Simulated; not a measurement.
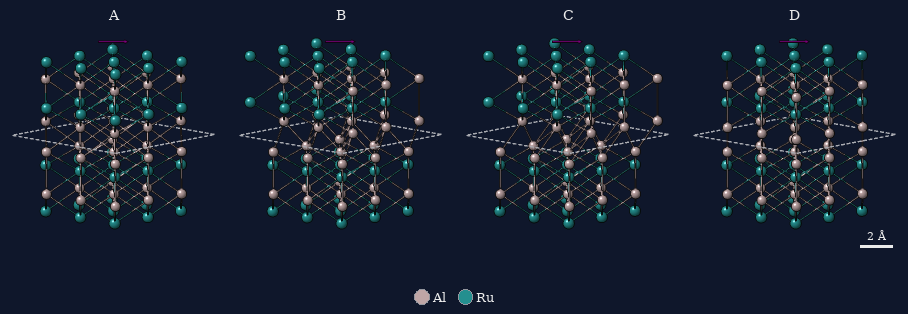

Energy scan for a crystal of Al₃Ru₂ (I4/mmm), in which the crystal above a cut along the (0 0 1) plane of the conventional cell (between a plane of Al below and one of Al above, 1.60 Å apart) is slid rigidly by fractions of an in-plane lattice vector 4.35 Å long (a generalised stacking fault). One cut stands in each cell, which starts 14.3 Å high; nothing is relaxed, and the dashed outline marks the cut, the arrow on top the direction of slip. A ball-and-stick model of the layers on both sides of the cut, seen from the side, nearly along the cut plane.

These are results of DFT r2SCAN, scalar-relativistic, plane waves, PAW, not measurements. (plane-wave cutoff 500 eV; k-point mesh 15 × 15 × 4; occupations gaussian; smearing width 0.15 eV; no spin polarisation). Energies (free energies at the smearing named) are counted from the relaxed crystal.

Order these geometries by energy, lowest first.

Answer. Lowest first: A (the slip 0.00, 0 mJ/m²), B (the slip 0.167, 2311 mJ/m²), C (the slip 0.333, 10643 mJ/m²), D (the slip 0.50, 17694 mJ/m²). Over the whole scan: the curve starts and ends at zero, since a full lattice vector restores the crystal. Its highest computed point is 17694 mJ/m² at slip 0.50. The points are too sparse to place its extrema closely. Relaxation across the fault would lower the values.

Run times: 4 of the runs behind this (r2SCAN single point; inputs of 10 atoms) took 37 s to 1.8 min of wall time each, on 2 threads of Arm Neoverse V2. Launch command: `dft run input.yaml --threads 2 --pin off --max-ram 5120MiB --backend cpu --events-out ev --progress --plain --runs-dir out`. The hosts were shared with other jobs. The program was a development build.
